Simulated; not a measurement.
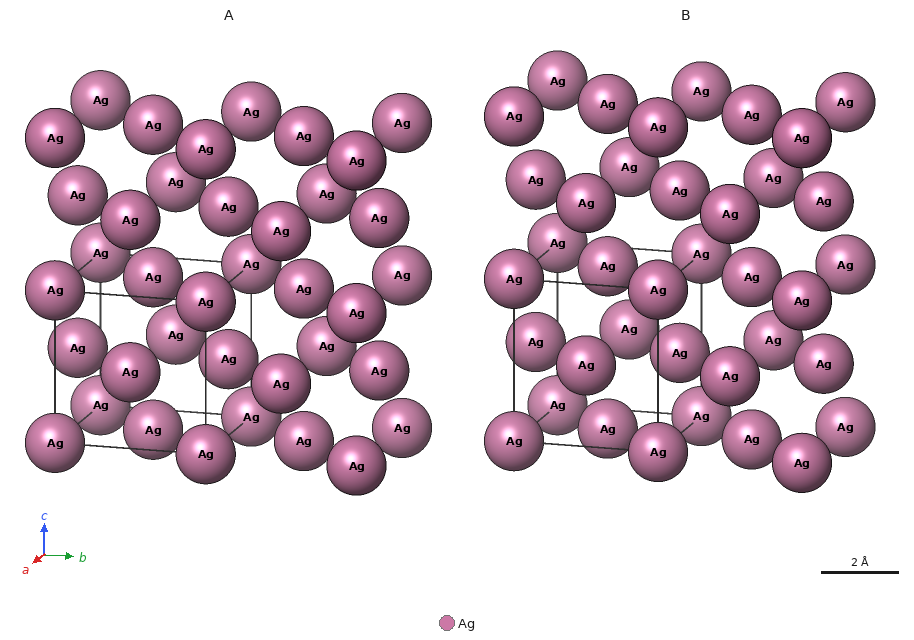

Two geometries of crystalline Ag (set up in Fm-3m): one is the relaxed structure, the other was perturbed away from it. The picture is a spheres-only view of the conventional cell (2 times the calculation's cell), repeated 1 × 2 × 2 with one cell outlined, seen slightly off an axis. Lengths and directions refer to the drawn axes.

Level of theory: DFT r2SCAN, scalar-relativistic, plane waves, PAW. (plane-wave cutoff 500 eV; k-point mesh 18 × 18 × 12; occupations gaussian; smearing width 0.1 eV; no spin polarisation)

> Which one is perturbed?

Structure B is the perturbed one. Biaxial strain in the a–b plane, −4.5 %, is applied. The c axis and the atoms are relaxed. It costs 26.8 meV per atom. The pressure goes from 0.0 to 3.9 GPa. The principal stresses (compression positive) are 0.0 GPa along c and 5.9 GPa across it. The volume changes by −2.9 %, with a = b 4.104 → 3.920 Å (−4.5 %), c 4.104 → 4.370 Å (+6.5 %). No atom moves by more than 0.005 Å relative to the cell. Near-neighbour distances before and after: Ag–Ag 2.902 → 2.772 to 2.935 Å. The space group (tolerance 0.01 Å) goes from Fm-3m (No. 225) to I4/mmm (No. 139).

Wall-clock times with 2 atoms in the input, where recorded: r2SCAN single point, 56 s on one thread of Intel Xeon at 2.5 GHz (Skylake/Cascade Lake); r2SCAN cell relaxation, 1.7 min on one thread of Intel Xeon 6975P-C (Granite Rapids). Each time covers all that its run computed. The hosts were shared, so the times are rough. The program was a development build.
